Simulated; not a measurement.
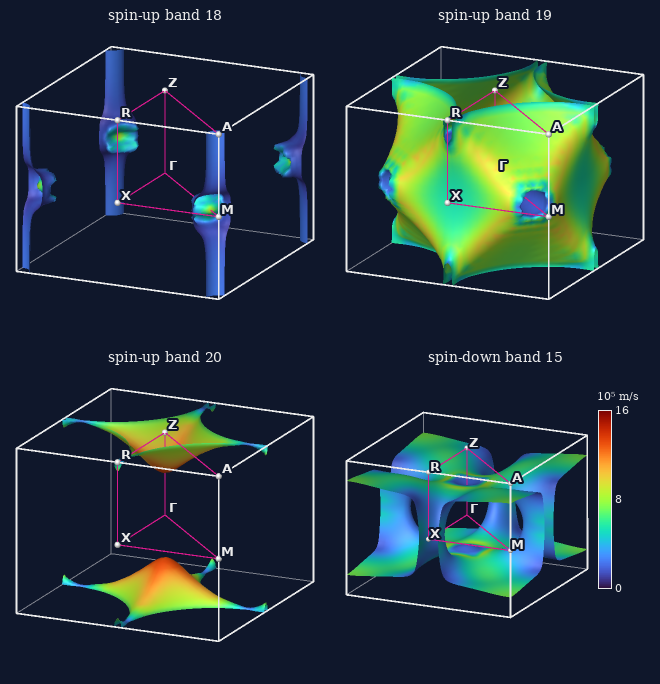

Fermi surface of MnPt in space group P4/mmm (the four sheets of greatest area among eight bands), coloured by the Fermi speed.

All numbers here come from an electronic-structure code, DFT LDA, scalar-relativistic, plane waves, PAW; levels and slopes on a dense k mesh at the converged density. Collinear spin polarisation. The levels come from a k mesh of 26×26×20 points. Unrelaxed database geometry (residual pressure −11 GPa). Sheets, masses and frequencies are those of this strained cell.

How fast are the electrons on each sheet?

Answer. Spin-up band 18: 1.2 to 5.3 × 10⁵ m/s over most of the sheet, 2.1 × 10⁵ m/s on average over states. Spin-up band 19: 1.1 to 9.8 × 10⁵ m/s over most of the sheet, 4.2 × 10⁵ m/s on average over states. Spin-up band 20: 3.9 to 13 × 10⁵ m/s over most of the sheet, 8.8 × 10⁵ m/s on average over states. Spin-down band 15: 2.2 to 7.3 × 10⁵ m/s over most of the sheet, 4.1 × 10⁵ m/s on average over states.

The run ends with a net moment of 4.1 μB a cell, the order reached from its starting moments, not necessarily the lowest. Spin-orbit coupling is left out; with Pt it can split, shift or remove sheets.

Cost: the run behind this (2 atoms in its input) needed 2.6 min of wall time on one thread of Arm Neoverse N1, with a peak memory of 0.87 GiB. Launch command: `dft run input.yaml --threads 1 --pin off --max-ram 3072MiB --backend cpu --events-out ev --progress --plain --runs-dir out`. The host was shared, so the time is rough. The program was a development build.
